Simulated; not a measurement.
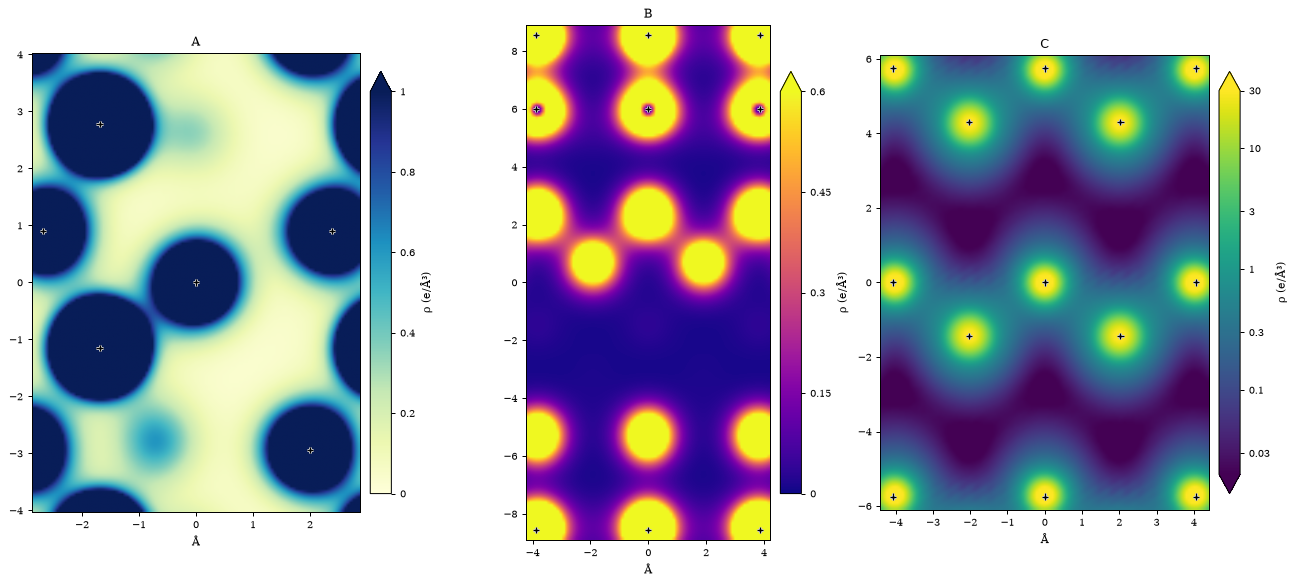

The valence pseudo-density of 3 systems, each on a plane through atoms (crosses mark nuclei in the plane).

Level of theory: DFT PBE, scalar-relativistic, plane waves, PAW.

System 1: HfO2, the (101̄) plane of the conventional cell. Space group Pca2₁; a cell that goes back to a database of computed crystals (as listed there, or changed since), not necessarily the ambient phase.

```
Hf O
1.0
     5.29380    0.00000    0.00000
     0.00000    5.06923    0.00000
     0.00000    0.00000    5.10096
Hf O
4 8
Direct
  0.03262 0.26629 0.23999
  0.46738 0.26629 0.73999
  0.53262 0.73371 0.23999
  0.96738 0.73371 0.73999
  0.36539 0.06760 0.38315
  0.13461 0.06760 0.88315
  0.72918 0.46281 0.48986
  0.77082 0.46281 0.98986
  0.27082 0.53719 0.98986
  0.22918 0.53719 0.48986
  0.86539 0.93240 0.38315
  0.63461 0.93240 0.88315
```

System 2: Sb2S3, the (101) plane of the conventional cell. Space group Pnma; changed on purpose from its base cell (volume × 1.06, shape and atoms relaxed).

```cif
data_structure
_symmetry_space_group_name_H-M 'P 1'
_symmetry_Int_Tables_number 1
_cell_length_a 12.8423
_cell_length_b 3.8759
_cell_length_c 11.2960
_cell_angle_alpha 90.000
_cell_angle_beta 90.000
_cell_angle_gamma 90.000
_cell_volume 562.27
loop_
_atom_site_label
_atom_site_type_symbol
_atom_site_fract_x
_atom_site_fract_y
_atom_site_fract_z
_atom_site_occupancy
Sb1 Sb 0.46204 0.25000 0.33031 1
Sb2 Sb 0.03796 0.75000 0.83031 1
Sb3 Sb 0.96204 0.25000 0.16969 1
Sb4 Sb 0.53796 0.75000 0.66969 1
Sb5 Sb 0.36721 0.75000 0.03349 1
Sb6 Sb 0.13279 0.25000 0.53349 1
Sb7 Sb 0.86721 0.75000 0.46651 1
Sb8 Sb 0.63279 0.25000 0.96651 1
S1 S 0.30946 0.25000 0.18602 1
S2 S 0.19054 0.75000 0.68602 1
S3 S 0.80946 0.25000 0.31398 1
S4 S 0.69054 0.75000 0.81398 1
S5 S 0.54202 0.75000 0.12462 1
S6 S 0.95798 0.25000 0.62462 1
S7 S 0.04202 0.75000 0.37538 1
S8 S 0.45798 0.25000 0.87538 1
S9 S 0.37812 0.75000 0.44430 1
S10 S 0.12188 0.25000 0.94430 1
S11 S 0.87812 0.75000 0.05570 1
S12 S 0.62188 0.25000 0.55570 1
```

System 3: GaAs, the (011̄) plane of the calculation cell. Space group F-43m.

### Which map belongs to which system?

Panel A is system 1, HfO2: the plane holds Hf and O. Hf–O (2.04 Å): ρ is about 0.86 e/Å³ halfway. Panel B is system 2, Sb2S3: the plane holds Sb and S. Sb–S (2.55 Å): the density is about 0.49 e/Å³ at the midpoint. Panel C is system 3, GaAs: the plane holds Ga and As. Ga–As (2.49 Å): ρ at the midpoint is about 0.47 e/Å³.

Wall-clock times: PBE single point (16 atoms), 7.9 s on 2 threads of Intel Xeon 6975P-C (Granite Rapids); PBE cell relaxation (12 atoms), 2.5 min on 4 threads of Arm Neoverse V1; PBE fixed-volume relaxation (20 atoms), 4.7 min on 8 threads of Arm Neoverse V1. Launch command of the longest: `dft run input.yaml --threads 8 --pin off --max-ram 22528MiB --backend cpu --events-out ev --progress --plain --runs-dir out`. Each time covers all that its run computed. The hosts were shared, so the times are rough. The program was a development build.
